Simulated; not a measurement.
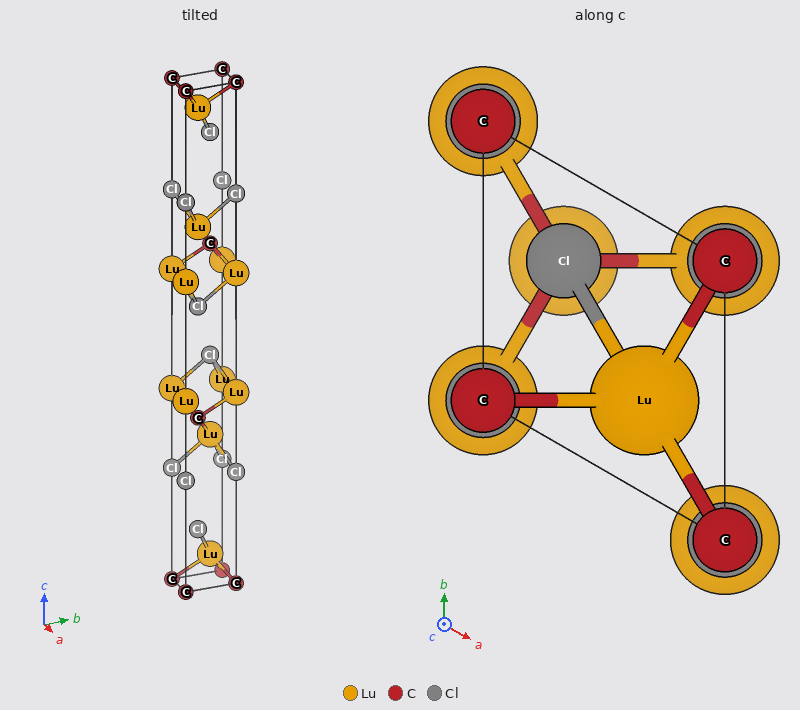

This ball-and-stick model is shown slightly off an axis and along the c axis. The wireframe shows the conventional unit cell.

Lu₂CCl₂, space group R-3m (No. 166), a = 3.578 Å, b = 3.578 Å, c = 27.101 Å, α = 90.00°, β = 90.00°, γ = 120.00°. Origin of the cell: a structure listed in the Materials Project. Earlier steps of the study, as a rule a relaxation of our own, may have changed the cell and positions, so they can lie some per cent off the listed ones. An electronic-structure calculation with the program was run on it.

This one geometry was computed with an electronic-structure code (DFT, plane waves, PAW) at six levels of theory: LDA, LC-wPBE, PBE, PBE with spin-orbit coupling, HSE06 and r2SCAN.

> Which level gives the highest pressure at this volume, and what does that say about its equilibrium volume?

Highest: PBE (2.5 GPa), PBE with spin-orbit coupling (2.3 GPa) and HSE06 (2.5 GPa), which points to the largest equilibrium volume. Lowest, with the smallest volume: LDA (-4.3 GPa). Levels within 0.5 GPa of each other can't be told apart.

> How does the band gap change with the level of theory?

LDA: a gap of 0.78 eV, indirect; PBE with spin-orbit coupling: a gap of 0.87 eV, indirect; PBE: a gap of 0.89 eV, indirect; r2SCAN: a gap of 1.19 eV, indirect; HSE06: a gap of 1.70 eV, indirect; LC-wPBE: a gap of 6.25 eV, indirect.

> Collect the results in a table.

| level | cutoff (eV) | k-mesh of the run's cell | gap (eV) | pressure (GPa) |
| --- | --- | --- | --- | --- |
| LDA | 420 | 8×8×8 | 0.78 | -4.3 |
| LC-wPBE | 420 | 6×6×6 | 6.25 | 1.4 |
| PBE | 420 | 8×8×8 | 0.89 | 2.5 |
| PBE with spin-orbit coupling | 420 | 8×8×8 | 0.87 | 2.3 |
| HSE06 | 420 | 6×6×6 | 1.70 | 2.5 |
| r2SCAN | 500 | 8×8×8 | 1.19 | 1.1 |

Gaps are taken on the k-mesh, the band path or extra points of each run.

Run times: 6 timed runs behind this (inputs of 5 atoms) needed 5.5 s to 4 min of wall time each (median 31 s), on 4 threads of Arm Neoverse V2. For example: PBE band structure, 5.5 s; LDA single point, 5.7 s; r2SCAN single point, 9.2 s; LC-wPBE single point, 2 min; HSE06 single point, 4 min. Launch command: `dft run input.yaml --threads 4 --pin off --max-ram 5529MiB --backend cpu --events-out ev --progress --plain --runs-dir out`. Each time covers all that its run computed. The hosts were shared with other jobs. The program was a development build.
